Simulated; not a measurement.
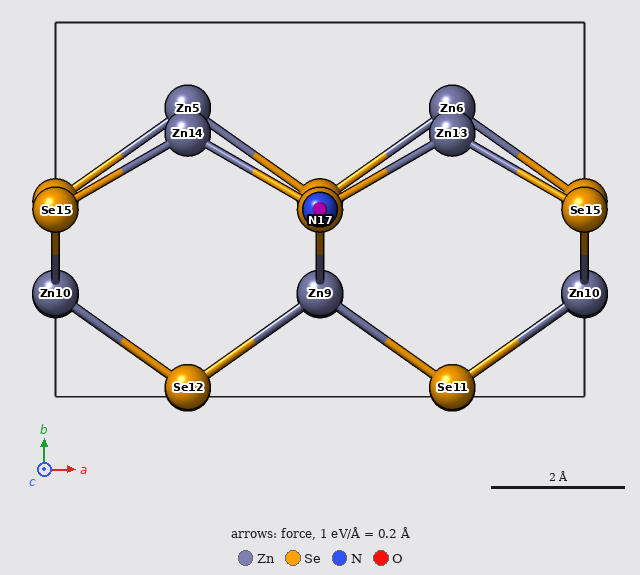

Starting geometry of a slab of composition Zn₈Se₈N₂O (cut from the F-43m phase) with the computed forces as purple arrows. A ball-and-stick model of the cell of the calculation, outlined in the plane, without the vacuum (origin shifted), seen along the c axis.

Case: 1 N2O a cell, upright, over a top Se site. The slab is the (1 1 0) face of ZnSe with N2O on it. 8 atoms are held fixed.

All numbers below come from DFT PBE+D3(BJ), scalar-relativistic, plane waves, PAW. Settings: plane-wave cutoff 420 eV; k-point mesh 2 × 3 × 1; occupations gaussian; smearing width 0.05 eV; no spin polarisation; dipole correction; atoms relaxed in a fixed cell; force threshold 0.04 eV/Å; at most 100 steps.

Q: What follows when this structure is relaxed?

A: It isn't relaxed: the largest force vector, on an N atom, is 7.37 eV/Å. The final displacements have little in common with the starting forces (cosine between the two patterns 0.10). The atom that moves furthest is the O atom (2.78 Å within the plane). By element the largest moves are O 2.78 Å, N 2.01 Å, Se 0.02 Å, Zn 0.02 Å. The lattice vectors keep their values. Near-neighbour distances that change, for instance: O–Se 2.560 → 3.589 Å, N–N 1.230 → 1.136 Å, N–O 1.208 → 1.191 Å, Se–Zn 2.443 → 2.439 Å. Over 31 accepted moves (34 points after the start) the energy falls by 0.831 eV per cell of the calculation. Largest force component left free by the constraints: 7.4 eV/Å at the start, 0.013 eV/Å at the end. The line search rejected the trial steps at points 9, 23 of the run, counted from 0. 1 step only repeated the SCF at the same geometry. The forces were under the threshold at step 10 (counted from 0), but the run went on from there. The run took 27 min on 4 threads of Intel(R) Xeon(R) Processor @ 2.50GHz (Skylake/Cascade Lake) (shared host), peak memory 2.8 GiB.

Limits of the set-up: the periodic images lie only 5.7 Å apart, so the values are limited by the cell's size.
